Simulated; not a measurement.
```
Zn
1.0
     3.92955    0.00000    0.00000
     0.00000    3.92955    0.00000
     0.00000    0.00000    3.92955
Zn
4
Cartesian
  0.0000 0.0000 0.0000
  1.9648 1.9648 0.0000
  1.9648 0.0000 1.9648
  0.0000 1.9648 1.9648
```

Space group Fm-3m; a structure from a database of computed crystals, not necessarily the ambient phase; computed pressure about 3 GPa in this cell.

Computed with Kohn-Sham DFT of a periodic cell, RPBE, built-in PAW.

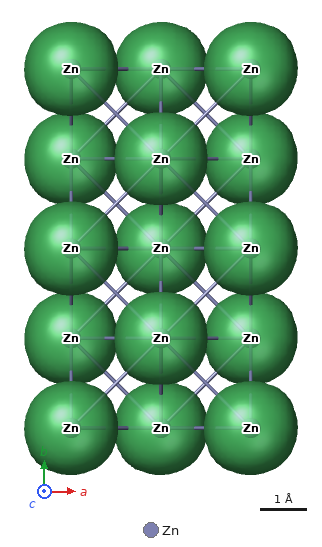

Zn. Isosurface of the valence charge density (pseudo) at 0.3 e/Å³ (green), seen along the c axis. Sticks mark near contacts.

Core electrons are frozen (PAW), and the valence fields are smoothed inside the atomic spheres.

Which contacts does the surface bridge?

At this value the density breaks into separate islands; it holds about 85 % of the electrons treated as valence. It bridges none of the near contacts. It is pinched off along the sampled Zn–Zn (2.78 Å) contacts. On the grid the lowest density along these lines, outside the cores, is 0.19 e/Å³ (Zn–Zn, 2.78 Å).

Does the calculation make it a metal, or give it a gap?

It has no gap at the Fermi level in this calculation.

Timing: the RPBE band structure behind this took 0.95 s of wall time on 2 threads of Arm Neoverse V2, with a peak memory of 0.26 GiB. Command: `dft run input.yaml --threads 2 --pin off --max-ram 5632MiB --backend cpu --events-out ev --progress --plain --runs-dir out`. The host was shared with other jobs. The program was a development build.
